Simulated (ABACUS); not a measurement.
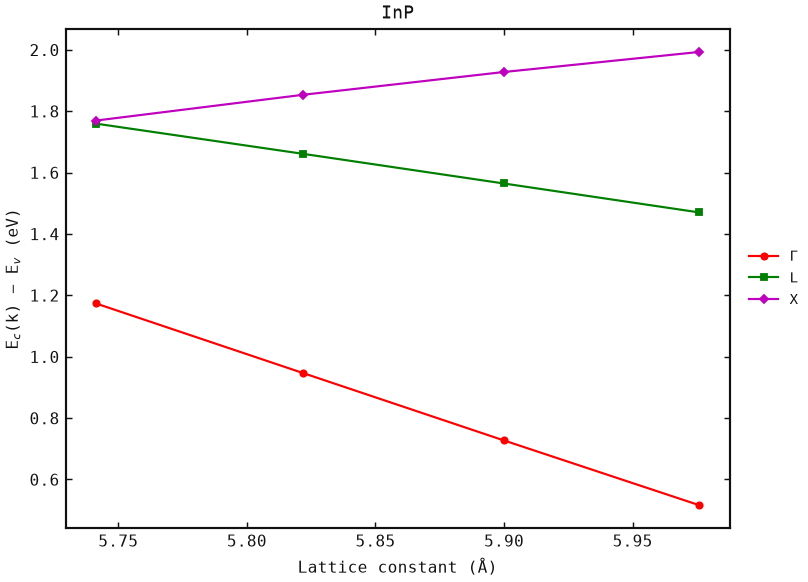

Lowest conduction level at each named k point, counted from the valence-band top at Γ.

System: zincblende InP, space group F-43m, 2 atoms in the primitive cell. The cell is scaled uniformly. Computed with ABACUS: RPBE, PseudoDojo NC SR 0.5 PBE standard, no spin polarisation, no spin-orbit coupling, 6×6×6 k mesh, 966 eV cutoff, Fermi-Dirac smearing of 0.05 eV.

How does each level move from a = 5.741 Å to a = 5.976 Å?

Answer. Γ falls by 0.65 eV, L falls by 0.29 eV and X rises by 0.22 eV.

What are the deformation potentials dE/d ln V?

Answer. Straight lines against ln V have slopes of −5.5 eV at Γ, −2.4 eV at L and +1.9 eV at X.

Which of these conduction levels is lowest, and does that change?

Answer. The lowest is the one at Γ, over the whole range, so among these points the gap stays direct.

The values:
```
       cell  Γ (eV)  L (eV)  X (eV)
a = 5.741 Å    1.17    1.76    1.77
a = 5.822 Å    0.95    1.66    1.85
a = 5.900 Å    0.73    1.56    1.93
a = 5.976 Å    0.52    1.47    1.99
```

The potentials were made for another functional. Spin-orbit coupling is left out, which matters for In. LDA, GGA and most meta-GGA functionals understate gaps.

Time and hardware: 4 timed runs behind this (RPBE equation of state; inputs of 2 atoms) needed 2.4 to 2.5 s of wall time each, on 4 MPI ranks of AMD EPYC 9R45 (Zen 5). The hosts were shared, so the times are rough.
